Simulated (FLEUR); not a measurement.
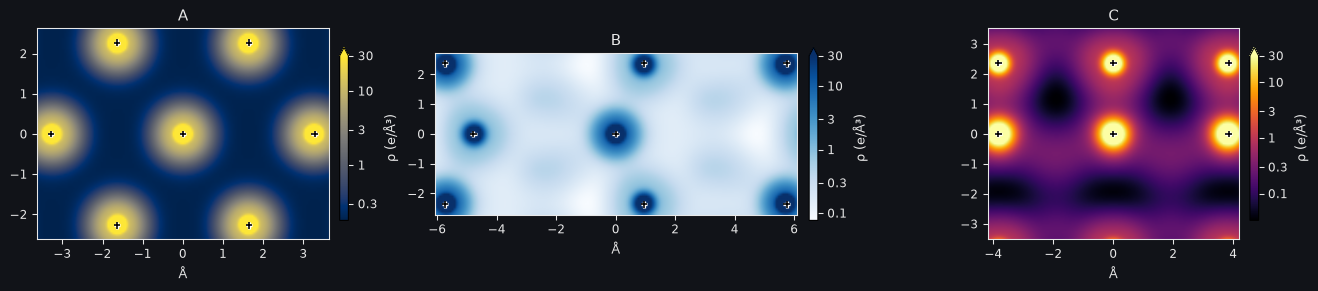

The electron density of 3 systems, each on a plane through atoms (crosses mark nuclei in the plane).

The calculation used Kohn-Sham DFT of a periodic cell, PBEsol, all-electron (FLEUR MaX-R8.1 (later development tree)).

System 1: Ti, the (101̄) plane of the conventional cell. Space group I4/mmm; changed on purpose from its base cell (strain component 3 = -0.04).

System 2: NbP, the (110) plane of the conventional cell. Space group I4₁md; a cell that goes back to a database of computed crystals (as listed there, or changed since), not necessarily the ambient phase.

```xyz
8
Lattice="3.3498 0.0000 0.0000 0.0000 3.3498 0.0000 0.0000 0.0000 11.4802" Properties=species:S:1:pos:R:3 pbc="T T T"
Nb    0.0000    1.6749    5.7387
Nb    1.6749    0.0000   11.4788
Nb    0.0000    0.0000    2.8687
Nb    1.6749    1.6749    8.6088
P     0.0000    1.6749    0.9500
P     1.6749    0.0000    6.6901
P     0.0000    0.0000    9.5602
P     1.6749    1.6749    3.8200
```

System 3: GaP, the (100) plane of the conventional cell. Space group P6₃mc; a cell that goes back to a database of computed crystals (as listed there, or changed since), not necessarily the ambient phase.

```
Ga P
1.0
     3.84172    0.00000    0.00000
    -1.92086    3.32703    0.00000
     0.00000    0.00000    6.33293
Ga P
2 2
Direct
  0.33333 0.66667 0.00005
  0.66667 0.33333 0.50005
  0.33333 0.66667 0.37395
  0.66667 0.33333 0.87395
```

Question: Match each panel to its system.

Answer: Panel A is system 1, Ti: the plane holds Ti. Ti–Ti (2.80 Å): ρ at the midpoint is about 0.2 e/Å³. Panel B is system 2, NbP: the plane holds Nb and P. Nb–P (2.55 Å): ρ is about 0.44 e/Å³ halfway. Panel C is system 3, GaP: the plane holds Ga and P. Ga–P (2.37 Å): ρ is about 0.54 e/Å³ halfway.

Cost: of two of the runs behind this (PBEsol single point), the shorter took 69 s of wall time and the longer 3.2 min, on 1 to 4 threads or MPI ranks of Intel Xeon 6975P-C (Granite Rapids) or Intel Xeon at 2.5 GHz (Skylake/Cascade Lake). Launch command of the longer: `inpgen -f crystal.txt -profile fastHighL; mpirun -n 4 fleur_MPI -pe_per_kpt 1`. The hosts were shared, so the times are rough.
